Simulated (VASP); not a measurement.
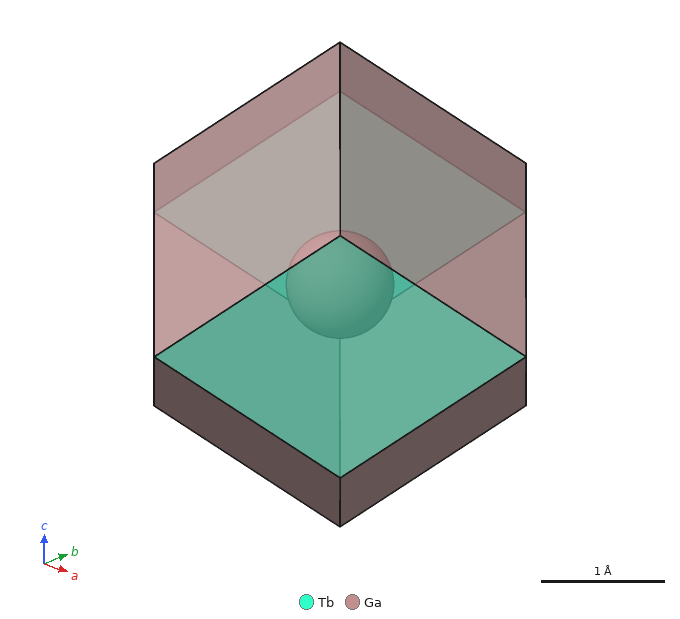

Voronoi cell (the region closer to this atom than to any other), computed from the atomic positions without radii. Central atom: Ga (3c) in TbGa3; faces take the colour of the neighbour behind them. Source: an entry of the Crystallography Open Database, as set up for an electronic-structure calculation.

TbGa3, space group Pm-3m (No. 221), a = 4.285 Å, b = 4.285 Å, c = 4.285 Å, α = 90.00°, β = 90.00°, γ = 90.00°

```
site  Wyckoff       x       y       z
  Tb       1a  0.0000  0.0000  0.0000
  Ga       3c  0.5000  0.5000  0.0000
```

Q: Give the Voronoi index ⟨n3,n4,n5,n6,…⟩ (numbers of faces with 3, 4, 5, 6 … edges).

A: 12 faces, index ⟨0,12,0,0⟩: a rhombic dodecahedron, as in the face-centred cubic structure.

Q: What is the volume of this Voronoi cell?

A: 19.7 Å³, equal to the mean volume per atom.

Q: Tabulate the neighbours by distance and solid angle.

A:
| neighbour | faces | distance (Å) | solid angle (% of sphere) |
| --- | --- | --- | --- |
| Tb | 4 | 3.03 | 33.3 |
| Ga | 8 | 3.03 | 66.7 |

Run time: the PBE single point behind this (4 atoms in its input) took 6.2 min of wall time on one MPI rank of Intel Xeon Platinum 8375C (Ice Lake). Command: `mpirun -np 1 vasp_std > vasp.out`. The host was shared, so the time is rough.
